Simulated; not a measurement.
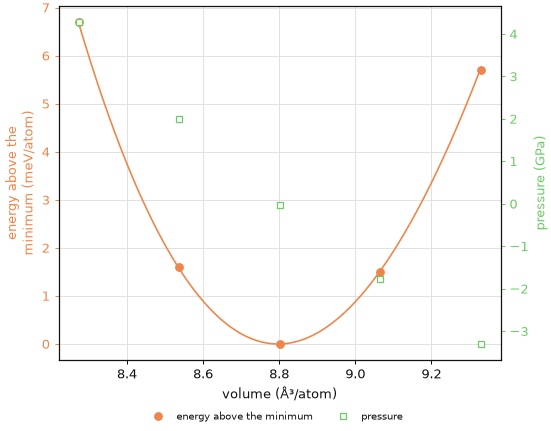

**Figure.** Energy above the minimum and pressure against volume for MgH₂, space group Fm-3m (No. 225).

A third-order Birch–Murnaghan fit gives V0 = 8.80 Å³/atom, B0 = 62.5 GPa and B′ = 3.6. The energy above the minimum is 6.7 meV/atom at volume 8.273 Å³/atom and 5.7 meV/atom at 9.329 Å³/atom; the lowest computed point is at volume 8.801 Å³/atom (0.0 meV/atom). The pressure falls from 4.28 GPa at volume 8.273 Å³/atom to −3.30 GPa at 9.329 Å³/atom, and changes sign near 8.80 Å³/atom. The solid is metallic at every point.

Computed with an electronic-structure code: third-order Birch-Murnaghan fit to density functional energies at scaled volumes of the given relaxed cell, shape and atoms relaxed at each volume (as far as symmetry leaves them free); energies count from the fitted minimum; plane waves with PAW datasets, Γ-centred k mesh. Level: r2SCAN, no spin polarisation.

- wave cutoff: 500 eV
- k mesh: 16×16×16
- occupations: Gaussian
- smearing width: 0.1 eV

Structure:
```xyz
3
Lattice="0.0000 2.3634 2.3634 2.3634 0.0000 2.3634 2.3634 2.3634 0.0000" Properties=species:S:1:pos:R:3 pbc="T T T"
Mg    0.0000    0.0000    0.0000
H     3.5451    3.5451    3.5451
H     1.1817    1.1817    1.1817
```

Wall times with 3 atoms in the input, where recorded: r2SCAN single point (4 runs), 3.3 to 4.7 s each; r2SCAN cell relaxation, 17 s. They ran on one thread (processor not recorded). This isn't a like-for-like benchmark. The program was a development build.
